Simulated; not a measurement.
System: TiAl, space group Pm-3m (No. 221).

The given structure:
```
CELL_PARAMETERS angstrom
0.00000 -3.17135 0.00000
0.00000 0.00000 -3.17135
9.51404 0.00000 0.00000
ATOMIC_POSITIONS crystal
Ti 0.00000 0.00000 0.91665
Ti 0.00000 0.00000 0.24998
Ti 0.00000 0.00000 0.58332
Al 0.50000 0.50000 0.08332
Al 0.50000 0.50000 0.41665
Al 0.50000 0.50000 0.74998
```

Calculation: rigid opening of a crystal across a plane by lengthening cell vector c along the normal, one cut a cell, unrelaxed, by plane-wave density functional theory with PAW datasets, free energies less that of the undisturbed cell; scalar-relativistic. Level: r2SCAN, no spin polarisation.

wave cutoff 500 eV; k mesh 19×19×7; occupations Gaussian; smearing width 0.15 eV; k shift (0, 0, 0) (mesh steps); start relaxed; height of the cut 0 (fraction of cell vector c).

What does the calculation give for the separation energy against opening? The opening takes the values 0.0, 0.5, 1.0, 3.0 Å.

The separation energy rises from 0.0 mJ/m² at opening 0.0 Å to 3518.9 mJ/m² at 3.0 Å.

```tsv
opening (Å)	separation energy (mJ/m²)
0.0	0.0
0.5	532.6
1.0	1469.7
3.0	3518.9
```

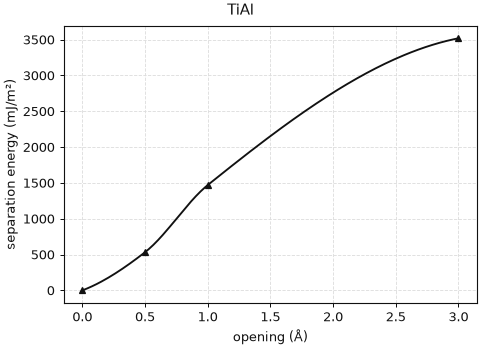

Timing: 4 of the runs behind this (r2SCAN single point; inputs of 6 atoms) took 64 s to 1.9 min of wall time each, on 2 threads of Intel Xeon Platinum 8259CL (Skylake/Cascade Lake). Launch command: `dft run input.yaml --threads 2 --pin off --max-ram 5120MiB --backend cpu --events-out ev --progress --plain --runs-dir out`. The hosts were shared with other jobs. The program was a development build.
